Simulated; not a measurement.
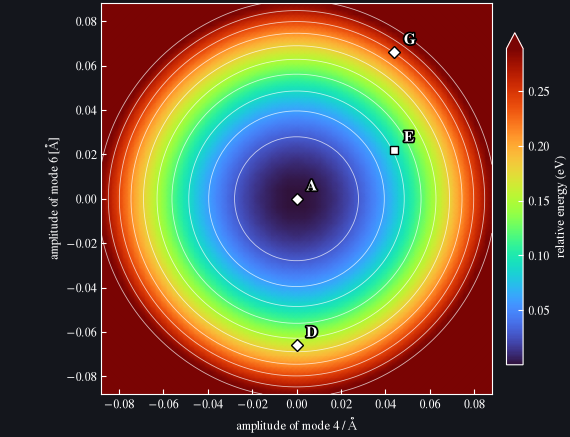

BN (F-43m, No. 216; 2 atoms in the cell). The energy is mapped over two normal modes frozen in (zone-centre modes of the 2-atom cell of this scan). Coordinates scanned: (1) amplitude of mode 4 (1045 cm⁻¹), largest displacement; (2) amplitude of mode 6 (1045 cm⁻¹), largest displacement. Nothing is relaxed (the cell and all other modes fixed). The grid has 9 × 9 points; 15 points were computed and 66 follow by symmetry. Points are written as (first, second). Energies are in eV per cell, from the lowest grid point. Computed with DFT PBEsol, scalar-relativistic, plane waves, PAW. Settings: cutoff 520 eV, k-mesh 12×12×12, gaussian smearing 0.05 eV, no spin polarisation.

The picture shows a smooth colour map with a few white contour lines, one colour for all values above the top of the scale, lettered points. Between grid points the surface is interpolated.

Q: What kind of point is each of A, D, E, G: minimum, saddle, maximum or slope?

A: A: minimum; D: on a slope; E: on a slope; G: on a slope. (In these two coordinates alone; a stationary point may lie a little off the grid point.)

Q: Rank the lettered points by energy, lowest first.

A: A (0.000 eV), E (0.093 eV), D (0.165 eV), G (0.241 eV).

PAW datasets: the set soft_1.

Timing: the run behind this (2 atoms in its input) needed 3.6 min of wall time on one thread of Arm Neoverse N1. Launch command: `dft run input.yaml --threads 1 --pin off --max-ram 2048MiB --backend cpu --events-out ev --progress --plain --runs-dir out`. The host was shared, and the program was a development build.
